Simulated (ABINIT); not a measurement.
# Ti3Al: optical-spectrum calculation (part 2 of 2)

Continued. System: Ti3Al (P-6m2, 4 atoms in the cell). Method: Kohn-Sham DFT of a periodic cell, PBEsol, PseudoDojo NC SR PBEsol v0.4.1 standard, no spin polarisation (ABINIT 10.8.3); cutoff 1034.03 eV, 16×16×4 k-mesh, Gaussian smearing of 0.2 eV. The structure derives from a Materials Project entry.

Geometry of the input (Å; fractional positions):
```
2.9275  0.0000  0.0000
-1.4638  2.5353  0.0000
0.0000  0.0000  9.2264
Ti 0.3333  0.6667  0.2494
Ti 0.3333  0.6667  0.7506
Ti 0.6667  0.3333  0.0000
Al 0.6667  0.3333  0.5000
```

## The program's output, continued
```
--- !ResultsGS
iteration_state: {dtset: 1, }
comment   : Summary of ground state results
lattice_vectors:
- [  5.5322530,   0.0000000,   0.0000000, ]
- [ -2.7661265,   4.7910717,   0.0000000, ]
- [  0.0000000,   0.0000000,  17.4352973, ]
lattice_lengths: [   5.53225,    5.53225,   17.43530, ]
lattice_angles: [ 90.000,  90.000, 120.000, ] # degrees, (23, 13, 12)
lattice_volume:   4.6212989E+02
convergence: {deltae: -1.080E-12, res2:  4.270E-13, residm:  3.150E-05, diffor: null, }
etotal    :  -1.80241846E+02
entropy   :   0.00000000E+00
fermie    :   3.33098718E-01
cartesian_stress_tensor: # hartree/bohr^3
- [  1.21264253E-04,   0.00000000E+00,   0.00000000E+00, ]
- [  0.00000000E+00,   1.21264252E-04,   0.00000000E+00, ]
- [  0.00000000E+00,   0.00000000E+00,   1.17418713E-04, ]
pressure_GPa:  -3.5300E+00
xred      :
- [  3.3333E-01,   6.6667E-01,   2.4941E-01, Ti]
- [  3.3333E-01,   6.6667E-01,   7.5059E-01, Ti]
- [  6.6667E-01,   3.3333E-01,   0.0000E+00, Ti]
- [  6.6667E-01,   3.3333E-01,   5.0000E-01, Al]
cartesian_forces: # hartree/bohr
- [ -6.69236777E-29,  -6.67390603E-29,  -1.00196683E-03, ]
- [  6.08397070E-30,   3.16132391E-29,   1.00196683E-03, ]
- [  3.04198535E-29,   1.75629106E-29,  -0.00000000E+00, ]
- [  3.04198535E-29,   1.75629106E-29,  -0.00000000E+00, ]
force_length_stats: {min:   3.51258212E-29, max:   1.00196683E-03, mean:   5.00983414E-04, }
...

 Integrated electronic density in atomic spheres:
 ------------------------------------------------
 Atom  Sphere_radius  Integrated_density
    1        2.00000          9.49652325
    2        2.00000          9.49652325
    3        2.00000          9.50546850
    4        2.00000          0.89908141
================================================================================

 ----iterations are completed or convergence reached----

 Mean square residual over all n,k,spin=   23.487E-08; max=  31.502E-06
 reduced coordinates (array xred) for    4 atoms
       0.333333333333      0.666666666667      0.249406000000
       0.333333333333      0.666666666667      0.750594000000
       0.666666666667      0.333333333333      0.000000000000
       0.666666666667      0.333333333333      0.500000000000
 rms dE/dt=  7.1319E-03; max dE/dt=  1.7470E-02; dE/dt below (all hartree)
    1       0.000000000000      0.000000000000      0.017469589548
    2      -0.000000000000     -0.000000000000     -0.017469589548
    3      -0.000000000000      0.000000000000      0.000000000000
    4      -0.000000000000      0.000000000000      0.000000000000

 cartesian coordinates (angstrom) at end:
    1     -0.00000000000000     1.69021729048568     2.30111004097200
    2     -0.00000000000000     1.69021729048568     6.92525195902800
    3      1.46377111145000     0.84510864524284     0.00000000000000
    4      1.46377111145000     0.84510864524284     4.61318100000000

 cartesian forces (hartree/bohr) at end:
    1     -0.00000000000000    -0.00000000000000    -0.00100196682789
    2      0.00000000000000     0.00000000000000     0.00100196682789
    3      0.00000000000000     0.00000000000000    -0.00000000000000
    4      0.00000000000000     0.00000000000000    -0.00000000000000
 frms,max,avg= 4.0905124E-04 1.0019668E-03   0.000E+00  0.000E+00  0.000E+00 h/b

 cartesian forces (eV/Angstrom) at end:
    1     -0.00000000000000    -0.00000000000000    -0.05152320586773
    2      0.00000000000000     0.00000000000000     0.05152320586773
    3      0.00000000000000     0.00000000000000    -0.00000000000000
    4      0.00000000000000     0.00000000000000    -0.00000000000000
 frms,max,avg= 2.1034261E-02 5.1523206E-02   0.000E+00  0.000E+00  0.000E+00 e/A
 length scales=  5.532253023312  5.532253023312 17.435297318483 bohr
              =  2.927542222900  2.927542222900  9.226362000000 angstroms
 Fermi (or HOMO) energy (hartree) =   0.33310   Average Vxc (hartree)=  -0.41549
 Eigenvalues (hartree) for nkpt=  60  k points:
 kpt#   1, nband= 24, wtk=  0.00195, kpt=  0.0000  0.0000  0.1250 (reduced coord)
  -1.74198   -1.74025   -1.73794   -0.88348   -0.87423   -0.86341   -0.86216   -0.86216
  -0.86075   -0.86075   -0.85925   -0.85925    0.02407    0.13859    0.16698    0.24101
   0.30405    0.35059    0.36096    0.36392    0.36395    0.36716    0.36717    0.37867
      occupation numbers for kpt#   1
   2.00000    2.00000    2.00000    2.00000    2.00000    2.00000    2.00000    2.00000
   2.00000    2.00000    2.00000    2.00000    2.00000    2.00000    2.00000    2.00000
   2.00000    0.00076    0.00000    0.00000    0.00000    0.00000    0.00000    0.00000
 prteigrs : prtvol=0 or 1, do not print more k-points.

--- !EnergyTerms
iteration_state     : {dtset: 1, }
comment             : Components of total free energy in Hartree
kinetic             :  7.11364921253949E+01
hartree             :  5.55626817883115E+01
xc                  : -2.69802566260361E+01
Ewald energy        : -1.09405484580481E+02
psp_core            :  3.79701740264052E+00
local_psp           : -1.76173146247979E+02
non_local_psp       :  1.82380283042272E+00
internal            : -1.80238893307727E+02
'-kT*entropy'       : -2.95305141330207E-03
total_energy        : -1.80241846359140E+02
total_energy_eV     : -4.90463049896733E+03
band_energy         : -2.22098223365141E+01
...

 Cartesian components of stress tensor (hartree/bohr^3)
  sigma(1 1)=  1.21264253E-04  sigma(3 2)=  0.00000000E+00
  sigma(2 2)=  1.21264252E-04  sigma(3 1)=  0.00000000E+00
  sigma(3 3)=  1.17418713E-04  sigma(2 1)=  0.00000000E+00

-Cartesian components of stress tensor (GPa)         [Pressure= -3.5300E+00 GPa]
- sigma(1 1)=  3.56771748E+00  sigma(3 2)=  0.00000000E+00
- sigma(2 2)=  3.56771748E+00  sigma(3 1)=  0.00000000E+00
- sigma(3 3)=  3.45457779E+00  sigma(2 1)=  0.00000000E+00

================================================================================
== DATASET  2 ==================================================================

--- !DatasetInfo
iteration_state: {dtset: 2, }
dimensions: {natom: 4, nkpt: 60, mband: 36, nsppol: 1, nspinor: 1, nspden: 1, mpw: 5227, }
cutoff_energies: {ecut:  38.0, pawecutdg:  -1.0, }
electrons: {nelect:   3.90000000E+01, charge:   0.00000000E+00, occopt:   7.00000000E+00, tsmear:   7.34986444E-03, }
meta: {optdriver: 0, ionmov: 0, optcell: 0, iscf: -3, paral_kgb: 0, }
...

 mkfilename : getden/=0, take file _DEN from output of DATASET   1.

 Real(R)+Recip(G) space primitive vectors, cartesian coordinates (Bohr,Bohr^-1):
 R(1)=  5.5322530  0.0000000  0.0000000  G(1)=  0.1807582  0.1043608  0.0000000
 R(2)= -2.7661265  4.7910717  0.0000000  G(2)=  0.0000000  0.2087216  0.0000000
 R(3)=  0.0000000  0.0000000 17.4352973  G(3)=  0.0000000  0.0000000  0.0573549
 Unit cell volume ucvol=  4.6212989E+02 bohr^3
 Angles (23,13,12)=  9.00000000E+01  9.00000000E+01  1.20000000E+02 degrees

 getcut: wavevector=  0.0000  0.0000  0.0000  ngfft=  32  32 100
         ecut(hartree)=     38.000   => boxcut(ratio)=   2.06687
--------------------------------------------------------------------------------

================================================================================

--- !BeginCycle
iteration_state: {dtset: 2, }
solver: {iscf: -3, nstep: 120, nline: 4, wfoptalg: 0, }
tolerances: {tolwfr: 1.00E-12, }
...

     iter   Etot(hartree)      deltaE(h)  residm     vres2
 Non-SCF case, kpt    1 (  0.00000  0.00000  0.12500), residuals and eigenvalues=
  8.96E-13  3.61E-13  5.79E-13  2.03E-13  5.08E-13  8.60E-13  2.28E-13  8.47E-13
  5.91E-13  5.58E-13  4.77E-13  7.55E-13  3.61E-13  5.94E-13  6.62E-13  3.68E-13
  4.43E-13  7.25E-13  5.80E-13  5.75E-13  5.51E-13  7.42E-13  8.77E-13  7.68E-13
  4.14E-13  6.23E-13  6.38E-13  9.53E-13  6.97E-13  5.30E-13  6.62E-13  9.78E-13
  3.04E-06  1.90E-06  1.17E-04  3.54E-05
 -1.7420E+00 -1.7403E+00 -1.7379E+00 -8.8348E-01 -8.7423E-01 -8.6341E-01
 -8.6216E-01 -8.6216E-01 -8.6075E-01 -8.6075E-01 -8.5925E-01 -8.5925E-01
  2.4074E-02  1.3859E-01  1.6698E-01  2.4101E-01  3.0405E-01  3.5059E-01
  3.6096E-01  3.6392E-01  3.6392E-01  3.6716E-01  3.6716E-01  3.7867E-01
  3.7867E-01  4.1042E-01  4.1042E-01  4.3349E-01  4.3349E-01  4.5146E-01
  4.5146E-01  5.2447E-01  7.2963E-01  7.9192E-01  7.9259E-01  8.0626E-01
 prteigrs : prtvol=0 or 1, do not print more k-points.

--- !ResultsGS
iteration_state: {dtset: 2, }
comment   : Summary of ground state results
lattice_vectors:
- [  5.5322530,   0.0000000,   0.0000000, ]
- [ -2.7661265,   4.7910717,   0.0000000, ]
- [  0.0000000,   0.0000000,  17.4352973, ]
lattice_lengths: [   5.53225,    5.53225,   17.43530, ]
lattice_angles: [ 90.000,  90.000, 120.000, ] # degrees, (23, 13, 12)
lattice_volume:   4.6212989E+02
convergence: {deltae:  0.000E+00, res2:  0.000E+00, residm:  9.997E-13, diffor:  0.000E+00, }
etotal    :  -1.80241846E+02
entropy   :   0.00000000E+00
fermie    :   3.33098718E-01
cartesian_stress_tensor: null
pressure_GPa: null
xred      :
- [  3.3333E-01,   6.6667E-01,   2.4941E-01, Ti]
- [  3.3333E-01,   6.6667E-01,   7.5059E-01, Ti]
- [  6.6667E-01,   3.3333E-01,   0.0000E+00, Ti]
- [  6.6667E-01,   3.3333E-01,   5.0000E-01, Al]
cartesian_forces: null
force_length_stats: {min: null, max: null, mean: null, }
...

 Integrated electronic density in atomic spheres:
 ------------------------------------------------
 Atom  Sphere_radius  Integrated_density
    1        2.00000          9.49652312
    2        2.00000          9.49652312
    3        2.00000          9.50546830
    4        2.00000          0.89908139
================================================================================

 ----iterations are completed or convergence reached----

 Mean square residual over all n,k,spin=   59.355E-14; max=  99.975E-14
 reduced coordinates (array xred) for    4 atoms
       0.333333333333      0.666666666667      0.249406000000
       0.333333333333      0.666666666667      0.750594000000
       0.666666666667      0.333333333333      0.000000000000
       0.666666666667      0.333333333333      0.500000000000

 cartesian coordinates (angstrom) at end:
    1     -0.00000000000000     1.69021729048568     2.30111004097200
    2     -0.00000000000000     1.69021729048568     6.92525195902800
    3      1.46377111145000     0.84510864524284     0.00000000000000
    4      1.46377111145000     0.84510864524284     4.61318100000000
 length scales=  5.532253023312  5.532253023312 17.435297318483 bohr
              =  2.927542222900  2.927542222900  9.226362000000 angstroms
 Eigenvalues (hartree) for nkpt=  60  k points:
 kpt#   1, nband= 36, wtk=  0.00195, kpt=  0.0000  0.0000  0.1250 (reduced coord)
  -1.74198   -1.74025   -1.73794   -0.88348   -0.87423   -0.86341   -0.86216   -0.86216
  -0.86075   -0.86075   -0.85925   -0.85925    0.02407    0.13859    0.16698    0.24101
   0.30405    0.35059    0.36096    0.36392    0.36392    0.36716    0.36716    0.37867
   0.37867    0.41042    0.41042    0.43349    0.43349    0.45146    0.45146    0.52447
   0.72963    0.79192    0.79259    0.80626
      occupation numbers for kpt#   1
   2.00000    2.00000    2.00000    2.00000    2.00000    2.00000    2.00000    2.00000
   2.00000    2.00000    2.00000    2.00000    2.00000    2.00000    2.00000    2.00000
   2.00000    0.00076    0.00000    0.00000    0.00000    0.00000    0.00000    0.00000
   0.00000    0.00000    0.00000    0.00000    0.00000    0.00000    0.00000    0.00000
   0.00000    0.00000    0.00000    0.00000
 prteigrs : prtvol=0 or 1, do not print more k-points.

--- !EnergyTerms
iteration_state     : {dtset: 2, }
comment             : Components of total free energy in Hartree
kinetic             :  7.11364896300765E+01
hartree             :  5.55626817883115E+01
xc                  : -2.69802566260361E+01
Ewald energy        : -1.09405484580481E+02
psp_core            :  3.79701740264052E+00
local_psp           : -1.76173146247979E+02
non_local_psp       :  1.82380386512263E+00
internal            : -1.80238894768345E+02
'-kT*entropy'       : -2.95305145393491E-03
total_energy        : -1.80241847819799E+02
...

--- !EnergyTermsDC
iteration_state     : {dtset: 2, }
comment             : '"Double-counting" decomposition of free energy'
band_energy         : -2.22098223732468E+01
Ewald energy        : -1.09405484580481E+02
psp_core            :  3.79701740264052E+00
xc_dc               : -5.24206037566015E+01
internal            : -1.80238893307689E+02
'-kT*entropy'       : -2.95305145393491E-03
total_energy_dc     : -1.80241846359143E+02
...

================================================================================
== DATASET  3 ==================================================================

--- !DatasetInfo
iteration_state: {dtset: 3, }
dimensions: {natom: 4, nkpt: 60, mband: 32, nsppol: 1, nspinor: 1, nspden: 1, mpw: 5227, }
cutoff_energies: {ecut:  38.0, pawecutdg:  -1.0, }
electrons: {nelect:   3.90000000E+01, charge:   0.00000000E+00, occopt:   7.00000000E+00, tsmear:   7.34986444E-03, }
meta: {optdriver: 8, wfk_task: 7, }
...

 mkfilename : getwfk/=0, take file _WFK from output of DATASET   2.

--------------------------------------------------------------------------------

 Computation of velocity matrix elements (DDK)

 Parameters extracted from the Abinit header:
    ecut:     38.0
    nkpt:    1024
    mband:   36
    nsppol:  1
    nspinor: 1
    useylm:  0
    inclvkb: 2
    bmin: 1, bmax: 36
    Computing diagonal and off-diagonal matrix elements
    Between band index bmin: 1, bmax: 36

== END DATASET(S) ==============================================================
================================================================================

 -outvars: echo values of variables after computation  --------
            acell      5.5322530233E+00  5.5322530233E+00  1.7435297318E+01 Bohr
           etotal1    -1.8024184636E+02
           etotal2    -1.8024184636E+02
           etotal3     0.0000000000E+00
            fcart1    -6.6923677681E-29 -6.6739060287E-29 -1.0019668279E-03
                       6.0839706983E-30  3.1613239083E-29  1.0019668279E-03
                       3.0419853492E-29  1.7562910602E-29 -0.0000000000E+00
                       3.0419853492E-29  1.7562910602E-29 -0.0000000000E+00
            fcart3     0.0000000000E+00  0.0000000000E+00  0.0000000000E+00
                       0.0000000000E+00  0.0000000000E+00  0.0000000000E+00
                       0.0000000000E+00  0.0000000000E+00  0.0000000000E+00
                       0.0000000000E+00  0.0000000000E+00  0.0000000000E+00
            rprim      1.0000000000E+00  0.0000000000E+00  0.0000000000E+00
                      -5.0000000000E-01  8.6602540380E-01  0.0000000000E+00
                       0.0000000000E+00  0.0000000000E+00  1.0000000000E+00
           strten1     1.2126425254E-04  1.2126425224E-04  1.1741871257E-04
                       0.0000000000E+00  0.0000000000E+00  0.0000000000E+00
           strten3     0.0000000000E+00  0.0000000000E+00  0.0000000000E+00
                       0.0000000000E+00  0.0000000000E+00  0.0000000000E+00
           xangst     -1.5003431474E-17  1.6902172905E+00  2.3011100410E+00
                      -1.5003431474E-17  1.6902172905E+00  6.9252519590E+00
                       1.4637711115E+00  8.4510864524E-01  0.0000000000E+00
                       1.4637711115E+00  8.4510864524E-01  4.6131810000E+00
             xred      3.3333333333E-01  6.6666666667E-01  2.4940600000E-01
                       3.3333333333E-01  6.6666666667E-01  7.5059400000E-01
                       6.6666666667E-01  3.3333333333E-01  0.0000000000E+00
                       6.6666666667E-01  3.3333333333E-01  5.0000000000E-01
 Calculation completed.
```

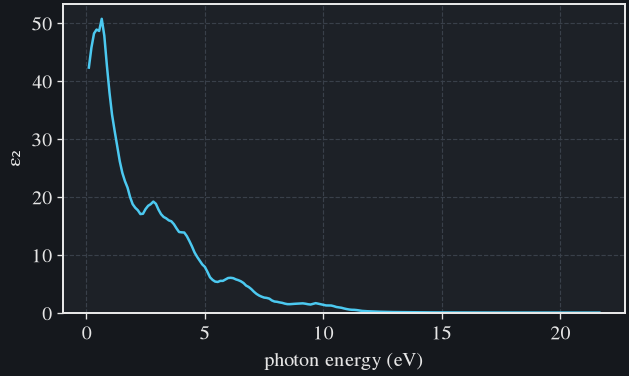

Imaginary part of the dielectric function (first component that the program prints). The highest peak, 50.7, lies at 0.65 eV.

## Summary

```tsv
quantity	value
outcome	converged
space group (tolerance 0.01 Å)	P-6m2 (187)
electrons treated	39
free energy	−4904.6305 eV
Fermi energy	9.064 eV
pressure	−3.53 GPa
largest force (length of the vector)	0.052 eV/Å
hardware	4 threads of Arm Neoverse V2, 24 GiB of memory available, shared host
```

## Remarks

Further notes kept with the run: Slow version without MPI-IO support. Processors send data to master. Points of doubt noted for this run: no intraband term.
